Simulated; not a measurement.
**AlP: single-point calculation**

The run: single-point calculation of AlP (F-43m, 2 atoms in the cell). Method and program: DFT, r2SCAN, plane waves, PAW, no spin polarisation.

The structure derives from an entry of the Crystallography Open Database. The geometry comes from this level: r2SCAN. It belongs to a series of runs on one base structure; here: volume -6%.

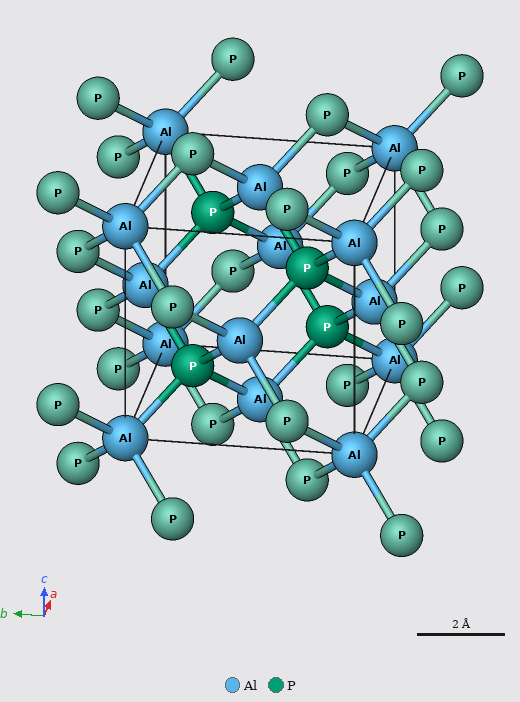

Figure 1. The structure (ball-and-stick view of the cell 4 times as large as that of the calculation, set on its symmetry axes, seen at an oblique angle; neighbours outside the cell are drawn fainter).

Results in brief

| quantity | value |
| --- | --- |
| outcome | converged |
| space group (tolerance 0.01 Å) | F-43m (216) |
| electrons treated | 8 |
| free energy | −1301.0128 eV |
| Fermi energy | 5.400 eV |
| gap on the k-point mesh | 1.81 eV |
| pressure | 6.40 GPa |
| largest force (length of the vector) | under 0.001 eV/Å |
| hardware | 2 threads of Arm Neoverse V2, 24 GiB of memory available, shared host |
| wall time | 1.1 s (CPU time 1.9 s) |
| peak memory | 0.36 GiB |

Remarks

The cell is under a pressure of 6.4 GPa at this level, so it is not at its volume of zero pressure.

The input
```yaml
crystal:
  lattice:
    - [0.0, 2.6833418232, 2.6833418232]
    - [2.6833418232, 0.0, 2.6833418232]
    - [2.6833418232, 2.6833418232, 0.0]
  atoms:
    - { symbol: Al, position: [0.0, 0.0, 0.0] }
    - { symbol: P, position: [0.25, 0.25, 0.25] }
kpoints:
  mp_grid: { grid: [6, 6, 6] }
hamiltonian:
  xc: r2scan
scf:
  occupations: { method: fixed }
  n_extra_bands: 4
output:
  forces: true
  stress: true
  eigenvalues: true
```

Run as:
```bash
dft run input.yaml --threads 2 --pin off --max-ram 2764MiB --backend cpu --events-out ev --progress --plain --runs-dir out
```

Log
```
scf.n_extra_bands = 4 over 4 filled bands (N_el = 8.0): the run solves 8 bands
Engine: dft, aarch64-unknown-linux-gnu
Pseudopotentials: kind: paw
Pseudopotential: Al, paw, valence charge 3, recommended cutoff 500 eV (meta_gga), Al.paw
Pseudopotential: P, paw, valence charge 5, recommended cutoff 500 eV (meta_gga), P.paw
Functional definition: r2SCAN
  parameter k0 = 0.174
  parameter k1 = 0.065
  parameter a1 = 4.9479
  exchange = r2scan_x(k0 = k0, k1 = k1, a1 = a1)
  correlation = r2scan_c
Crystal: 2 atoms, lattice volume = 38.642 Å³
Basis set: ecut = 500 eV, 941 PW (Γ), exchange–correlation on 120×120×120 points (64 copies of the dense FFT grid, shifted against one another)
Bands: 8, of which v1, the nominal top of the filled ones, is band 4 counted from 1 (3 counted from 0)
Symmetry: 24 space group operations
Space group: F-43m (ITA 216), of the structure as read, at distance tolerance 3.4e-5 Å
k-points: 16 of 216 (time reversal used)
Non-local potential: Al, projectors of the file, l = 0: 2, l = 1: 2, l = 2: 1
Non-local potential: P, projectors of the file, l = 0: 2, l = 1: 2, l = 2: 2
PAW form: soft (Blöchl's): semilocal exchange-correlation on the pseudo side does not see the compensation charge
PAW frozen core: Al, regenerated for the run's functional (the file was generated under x = pbe(κ = 0.804, μ = 0.2195149727645171), c = pbe(β = 0.06672455060314922))
PAW frozen core: P, regenerated for the run's functional (the file was generated under x = pbe(κ = 0.804, μ = 0.2195149727645171), c = pbe(β = 0.06672455060314922))
PAW one-centre angular grid: Al, 302 points (default); XC on 160 Gauss nodes
PAW one-centre angular grid: P, 302 points (default); XC on 160 Gauss nodes
Initial density: superposition of atomic densities (neutral atoms: chi_scale 0, normalization atom), corrected by the library's trained network
Initial wavefunctions: pseudopotential atomic-orbital guess
Functional: x = r2scan, c = r2scan; τ floored in thin density (d = 2e-4 eV/Å³)
SCF iter   1: F=—  HF=-1300.976954 eV  |F-HF|=—  |Δ(HF+E_count)|=         —  Δρ=2.97e-3  dr2=2.71e-3  dr2_τ=1.62e-2  ethr=1.77e-3  ⟨swp⟩=5.2  Hψ=950  notcnv=0  defer=27
preconditioner: auto → none  [insulator: Δε(μ)=1.749 eV  Ē_g=10.909 eV  n_scr=8 (ndim 8)  ℏωp=16.9 eV  f_vac=0.000  ε∞_Penn≈3.4]
SCF iter   2: F=—  HF=-1301.012722 eV  |F-HF|=—  |Δ(HF+E_count)|=   3.58e-2  Δρ=2.08e-3  dr2=1.30e-3  dr2_τ=1.97e-5  ethr=3.39e-5  ⟨swp⟩=3.1  Hψ=393  notcnv=0  defer=29
SCF iter   3: F=—  HF=-1301.012819 eV  |F-HF|=—  |Δ(HF+E_count)|=   9.70e-5  Δρ=9.92e-4  dr2=5.88e-4  dr2_τ=5.98e-6  ethr=1.62e-5  ⟨swp⟩=2.7  Hψ=242  notcnv=0  defer=28
SCF iter   4: F=—  HF=-1301.012803 eV  |F-HF|=—  |Δ(HF+E_count)|=   1.59e-5  Δρ=2.78e-4  dr2=4.10e-5  dr2_τ=2.65e-7  ethr=7.35e-6  ⟨swp⟩=2.7  Hψ=222  notcnv=0  defer=28
SCF iter   5: F=—  HF=-1301.012814 eV  |F-HF|=—  |Δ(HF+E_count)|=   1.11e-5  Δρ=1.98e-5  dr2=1.56e-7  dr2_τ=5.74e-9  ethr=5.12e-7  ⟨swp⟩=2.3  Hψ=185  notcnv=0  defer=22
SCF iter   6: F=-1301.012814 eV  HF=-1301.012814 eV  |F-HF|=4.37e-9  |Δ(HF+E_count)|=   1.04e-7  Δρ=4.69e-6  dr2=5.48e-9  dr2_τ=1.46e-10  ethr=1.25e-9  ⟨swp⟩=9.4  Hψ=977  notcnv=0
SCF 1 converged in 6 iterations: F = -1301.012814 eV  dr2 = 5.48e-9
  greatest PAW one-centre occupation: 0.779 electrons in one spin orbital (limit 2), on the P atom at site 1 (counted from 0), in its partial waves of l = 0
```

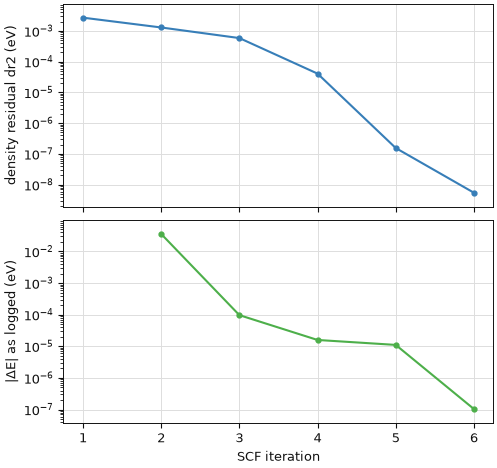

Figure 2. Convergence of the self-consistent field: density residual dr2 and size of the energy change against the SCF iteration. The residual falls at every step.

```
SCF converged after 6 iterations
Free energy (F): -1301.012814 eV
Harris-Foulkes:  -1301.012814 eV  (|F-HF|=4.37e-9)
Internal energy: -1301.012814 eV  (E = F + TS)
E sigma→0 (E₀):  -1301.012814 eV
Fermi energy:    5.399746 eV
--- Per-component energies (eV) ---
  E_band       = 5.367945
  E_kinetic    = 96.081439
  E_local      = -77.911750  (includes V_loc(G=0)·N_el)
  E_nonlocal   = 43.947964
  E_hartree    = 24.285339
  E_xc         = -96.539103
  E_vxc        = -97.849747  (∫ρ·V_xc dr)
  E_paw        = -1049.317727  (= ΣΔE_a)
  E_vpaw       = -11.570623  (= ΣTr[D̂ρ^β])
  E_aug_tail   = -0.000000  (compensation charges beyond the density's cutoff)
  E_vtau       = 4.099843  (kinetic-family band-sum trace: ∫τ·v_τ [+ j·A + Jᵃ·Aᵃ] dr)
  E_ewald      = -241.408027
  E_core_change = -0.150950  (= ΣΔE_core)
  E_smearing   = -0.000000  (= −TS)
  E_closure    = 0.000000  (closes the sum)
  Σ components = -1301.012814   (vs F -1301.012814, Δ=0.00e0)
--- Forces (eV/Å), atoms counted from 1 ---
  atom   1  Al     0.00000000    -0.00000000     0.00000000
  atom   2  P     -0.00000000     0.00000000     0.00000000
  max |Σ_I F_I| component: 9.25e-17 eV/Å
--- Stress (GPa, compression-positive) ---
        6.399774      -0.000000      -0.000000
       -0.000000       6.399774       0.000000
       -0.000000       0.000000       6.399774
  P = ⅓ Tr σ = 6.3998 GPa (63.998 kbar)
--- Band table (eV; the first three rows and the last of 16) ---
  k-point 0: bands = ["-6.9077", "5.3997", "5.3997", "5.3997", "9.8813", "10.4366", "10.4366", "10.4366"]
  k-point 1: bands = ["-6.5725", "3.4752", "5.1377", "5.1377", "9.8036", "10.9094", "10.9094", "12.0030"]
  k-point 2: bands = ["-5.6937", "0.7991", "4.7357", "4.7357", "9.1743", "10.8959", "10.8959", "14.3218"]
  k-point 15: bands = ["-4.2409", "0.0921", "2.2189", "2.4990", "9.0639", "10.2093", "13.8793", "14.2189"]
```

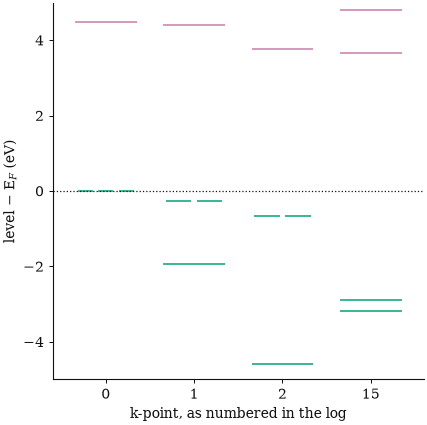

Figure 3. Kohn–Sham levels near the Fermi level (dotted) at the few k-points that the log prints; levels within 0.02 eV of each other stand side by side. Among these points the highest filled and lowest empty levels are 3.66 eV apart; the gap on the full mesh, 1.81 eV, has an edge at a point that isn't printed.
